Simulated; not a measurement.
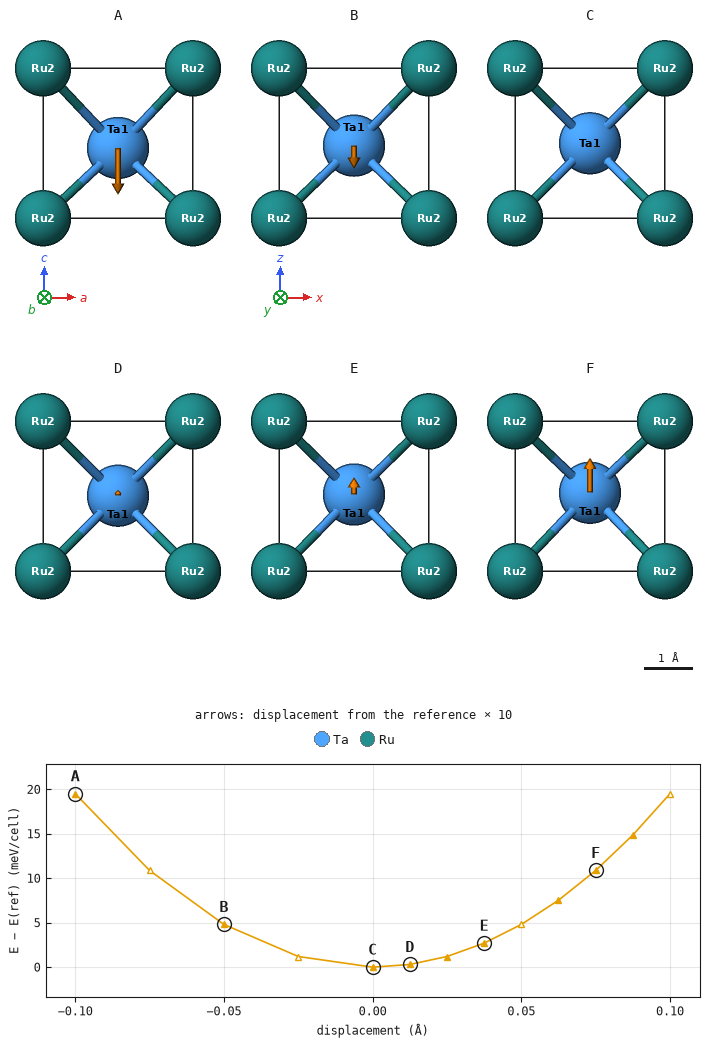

Energy scan for a crystal of TaRu (Pm-3m), in which the whole Ta sublattice is shifted rigidly, along Cartesian [0 0 1], all else fixed. The lettered frames are marked on the plot. Hollow markers are points alike by symmetry, not computed again. The picture is a ball-and-stick view of the cell of the calculation, seen along the b axis. Orange arrows: displacements from the reference.

The calculation used DFT r2SCAN, scalar-relativistic, plane waves, PAW. (plane-wave cutoff 500 eV; k-point mesh 16 × 16 × 16; occupations gaussian; smearing width 0.15 eV; no spin polarisation). Energies (free energies at the smearing named) are counted from the cell as listed in its source, which wasn't relaxed.

### Describe the profile.

Of the computed points the lowest is at the displacement 0.00 Å, 0.0 meV/cell. At the ends of the scan the energy is 19.5 meV/cell (−0.10 Å) and 19.5 meV/cell (0.10 Å). A fit over the points gives a curvature at zero of about 3.8 eV/Å² per cell. The well is symmetric. At the highest point the shortest interatomic distance is 2.70 Å, against 2.76 Å in the reference. The distortion takes the space group from Pm-3m to P4mm.

The computed points:

| displacement (Å) | E − E(ref) (meV/cell) |
| --- | --- |
| −0.1000 | 19.5 |
| −0.0750 | 10.9 |
| −0.0500 | 4.8 |
| −0.0250 | 1.2 |
| 0.0000 | 0.0 |
| 0.0125 | 0.3 |
| 0.0250 | 1.2 |
| 0.0375 | 2.7 |
| 0.0500 | 4.8 |
| 0.0625 | 7.5 |
| 0.0750 | 10.9 |
| 0.0875 | 14.9 |
| 0.1000 | 19.5 |

Points that are alike by symmetry were computed once.

Run times: 9 of the runs behind this (r2SCAN single point; inputs of 2 atoms) needed 6.6 s to 1.8 min of wall time each (median 94 s), on one thread of Intel Xeon Platinum 8488C (Sapphire Rapids) or Intel Xeon at 2.5 GHz (Skylake/Cascade Lake). Launch command: `dft run input.yaml --threads 1 --pin off --max-ram 2560MiB --backend cpu --events-out ev --progress --plain --runs-dir out`. The hosts were shared, so the times are rough. The program was a development build.
